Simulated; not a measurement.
Scan of the smearing width.
Se (P2_12_12, 4 atoms in the cell); the program, DFT PBE, scalar-relativistic, plane waves, PAW; cutoff 420 eV, 5×3×8 k-mesh, Gaussian smearing.
ΔE is the free energy less its value at the smallest setting, 0.01 eV.
Dashed lines or grey bands mark the tolerance: 1 meV/atom and 0.1 GPa.
The atoms sit off their equilibrium sites.
Values: 0.4 eV, 0.2 eV, 0.1 eV, 0.05 eV and 0.01 eV.

How do the results converge (to 1 meV/atom and 0.1 GPa)?

The free energy is within 1 meV/atom of the smallest setting's value from 0.05 eV down. It is off by −22 meV/atom at 0.4 eV, −5.3 meV/atom at 0.2 eV and −1.5 meV/atom at 0.1 eV. The pressure is within 0.1 GPa of the smallest setting's value from 0.2 eV down. It is 2.34 GPa at 0.4 eV and 2.14 GPa at 0.01 eV. The free energy falls with the width because it holds the −TS term of the fractional occupations.

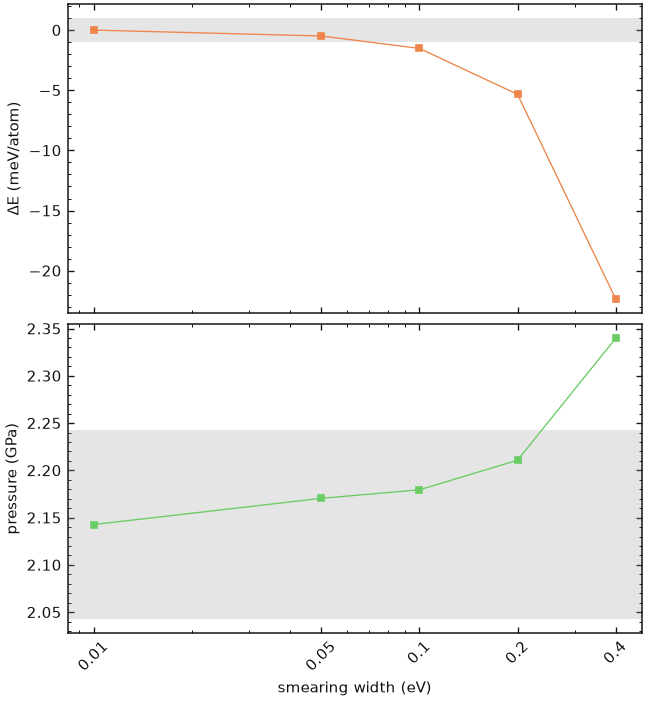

Run times: 5 timed runs behind this (PBE single point; inputs of 4 atoms) took 2.5 to 2.6 s of wall time each (median 2.5 s), on 2 threads (processor not recorded). The program was a development build.
